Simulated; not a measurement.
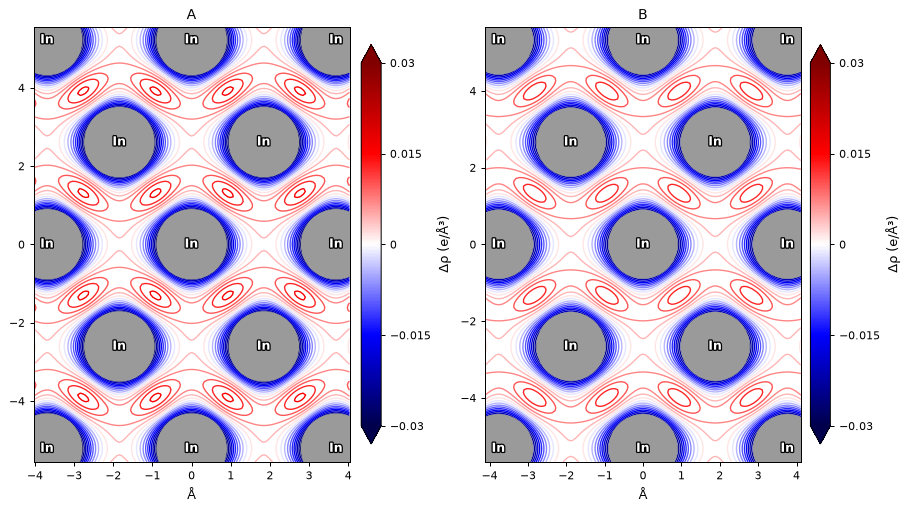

In: deformation density on the (101) plane of the conventional cell at two volumes, with the same fractional coordinates and one colour scale. Grey discs cover the cores. Panel A has 94 % of the volume of panel B.

Space group Im-3m. The cell comes from a database of computed structures, not from a measurement.

Method: DFT PBE, scalar-relativistic, plane waves, PAW.

How do bonds, bonding charge and pressure respond to this change of volume?

Answer. From B to A, In–In goes from 3.26 to 3.19 Å, and Δρ at its midpoint from +0.015 to +0.016 e/Å³. The pressure is 1.5 GPa in B and 4.7 GPa in A. The rearranged charge is 0.12 e an atom in B and 0.12 e in A.

Time and hardware: two timed runs behind this took 11 s of wall time each, on one thread of Arm Neoverse N1. The hosts were shared with other jobs. The program was a development build.
